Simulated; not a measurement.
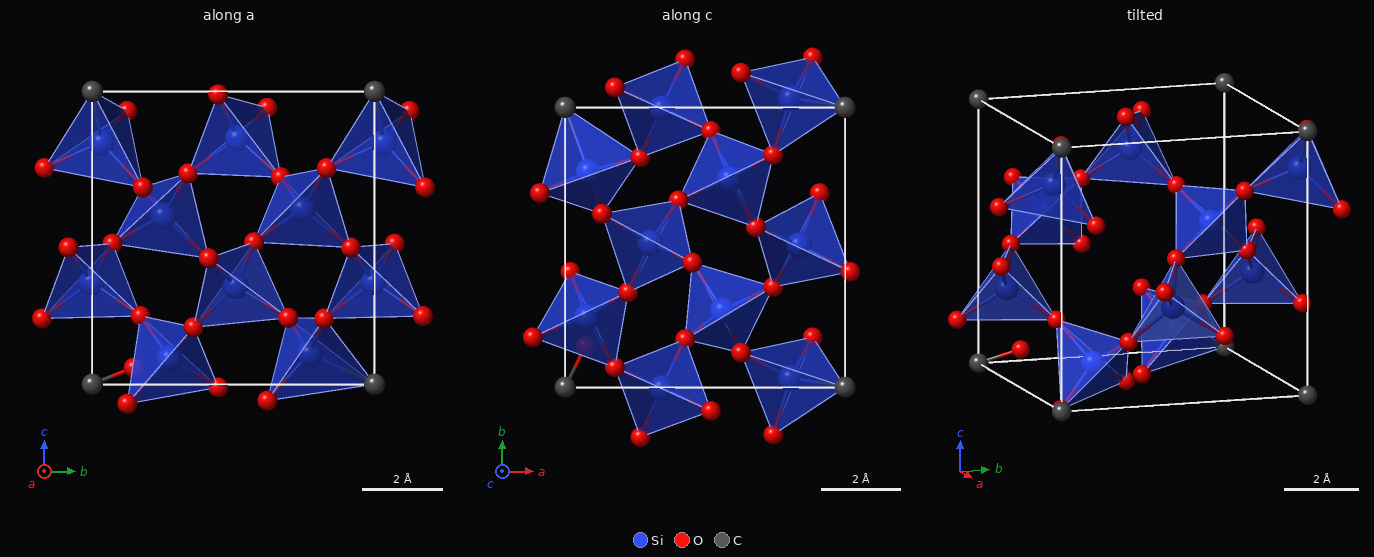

Polyhedral representation of a periodic structure, projected along the a axis, along the c axis and slightly off an axis. The simulation cell is outlined; an atom on or near a face, edge or corner is repeated at each equivalent position. A few atoms beyond the faces are included. Cell: a = 7.108 Å, b = 7.108 Å, c = 7.372 Å, α = 90.00°, β = 90.00°, γ = 90.00°.

- Formula: Si8CO16.
- Its symmetry is the lowest possible, P1.
- One cell contains 8 Si, 1 C, 16 O, 25 atoms in all.
- About every C there are two Si and one O in a distorted trigonal planar arrangement (about 1.9 Å to Si, 1.2 Å to O).
- The bonds build a three-dimensional framework.

Source of the structure: a structure listed in the Materials Project, repeated into a supercell with a point defect put in. The atoms were relaxed in a fixed cell with DFT PBE, scalar-relativistic, plane waves, PAW.

Time and hardware: the PBE relaxation behind this (25 atoms in its input) took 93 s of wall time on 4 threads of Intel Xeon 6975P-C (Granite Rapids), with a peak memory of 0.97 GiB. The host was shared, so the time is rough. The program was a development build.
